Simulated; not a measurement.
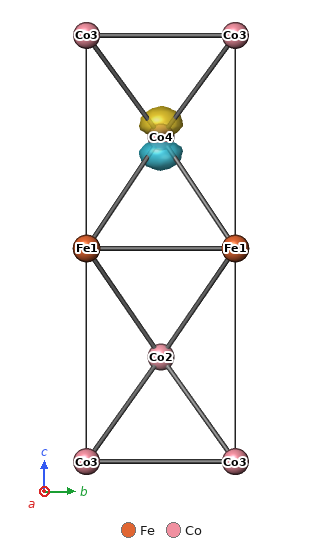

FeCo₃: one atom of the 4-atom cell (and its periodic copies) was moved a little. Density after less density before, yellow at +2 and cyan at −2 e/Å³, seen along the a axis; cell a = 2.47 Å, b = 2.47 Å, c = 7.06 Å, α = 90.00°, β = 90.00°, γ = 90.00°. The lobes lie largely inside the PAW sphere, where the density is a smoothed one.

Space group P4/mmm; the calculation finds a residual pressure of about 8 GPa at this fixed cell; spin-polarised. Net moment 7.3 μB in the 4-atom cell of the calculation; other magnetic orders weren't tried. The cell comes from a database of computed structures, not from a measurement.

Level of theory: DFT PBE, scalar-relativistic, plane waves, PAW.

> Find the displaced atom and its direction.

Co4 moved towards the yellow lobe, upwards in the picture. In the run the shift was 0.05 Å along [0 0 1] in the axes of the cell drawn.

> What restoring force does the calculation give for this move?

The force on it changes by 0.54 eV/Å along the move, against it: a stiffness of about 11 eV/Å² for this sublattice shift.

Run times: 56 s (moved atom) and 55 s (base cell), on 2 threads of Intel(R) Xeon(R) Platinum 8488C (Sapphire Rapids) (shared host).
